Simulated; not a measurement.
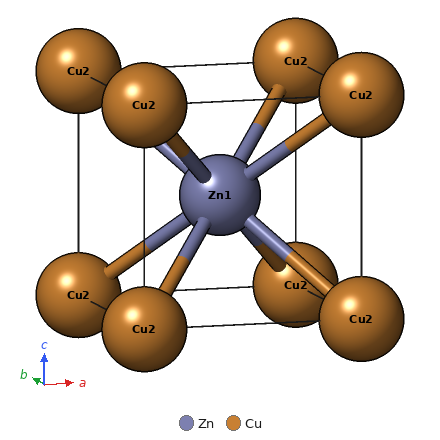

The system is ZnCu (Pm-3m, No. 221; 2 atoms in the cell); the picture shows the reference structure. The energy is mapped over volume and the cell's shape. The first coordinate is: volume per atom; the second: length along [111] over the lengths across it, relative to the cubic cell. Nothing is relaxed (symmetry fixes all fractional coordinates). The grid has 7 × 9 points. At 5 points there is no value (left out of the scan, as a rule where atoms come close). Points are written as (first, second). All energies are given in meV/atom relative to the lowest grid point. Method: DFT PBE, scalar-relativistic, plane waves, PAW. Settings: cutoff 520 eV, k-mesh 16×16×16, gaussian smearing 0.15 eV, no spin polarisation.

Its coordinates:

```xyz
2
Lattice="2.9626 0.0000 0.0000 0.0000 2.9626 0.0000 0.0000 0.0000 2.9626" Properties=species:S:1:pos:R:3 pbc="T T T"
Zn    1.4813    1.4813    1.4813
Cu    0.0000    0.0000    0.0000
```

Range: volume per atom from 10.92 to 15.08 Å³; length along [111] over the lengths across it, relative to the cubic cell from 0.452 to 2.211.

### Predict the map.

The lowest grid point is at (13.00 Å³, 1.000). The energy also falls towards the edge at (15.08 Å³, 2.211) (371 meV/atom above the lowest), where a further well may lie outside the range. The highest grid point, (14.39 Å³, 0.452), lies 7833 meV/atom above the lowest.

| second ↓, first → | 10.92 | 11.62 | 12.31 | 13.00 | 13.70 | 14.39 | 15.08 |
| --- | --- | --- | --- | --- | --- | --- | --- |
| 2.211 | 944 | 728 | 579 | 480 | 418 | 384 | 371 |
| 1.813 | 946 | 730 | 580 | 481 | 419 | 385 | 372 |
| 1.487 | 712 | 530 | 411 | 338 | 299 | 285 | 289 |
| 1.219 | 371 | 239 | 163 | 126 | 119 | 134 | 165 |
| 1.000 | 171 | 68 | 15 | 0 | 12 | 43 | 87 |
| 0.820 | 554 | 400 | 303 | 250 | 228 | 230 | 248 |
| 0.672 | 2195 | 1825 | 1542 | 1326 | 1163 | 1039 | 948 |
| 0.551 | 6014 | 5198 | 4528 | 3975 | 3516 | 3132 | 2812 |
| 0.452 | – | – | – | – | – | 7833 | 7104 |

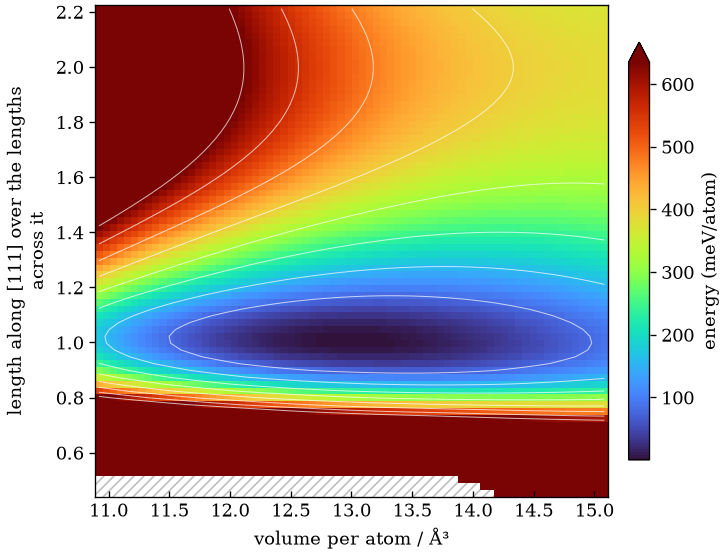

In the figure: a smooth colour map with a few white contour lines, one colour for all values above the top of the scale, hatched blanks where no value was computed. Between grid points the surface is interpolated.

The whole map (58 points run) took 15 min on 1 thread of Arm Neoverse V1 (shared host).
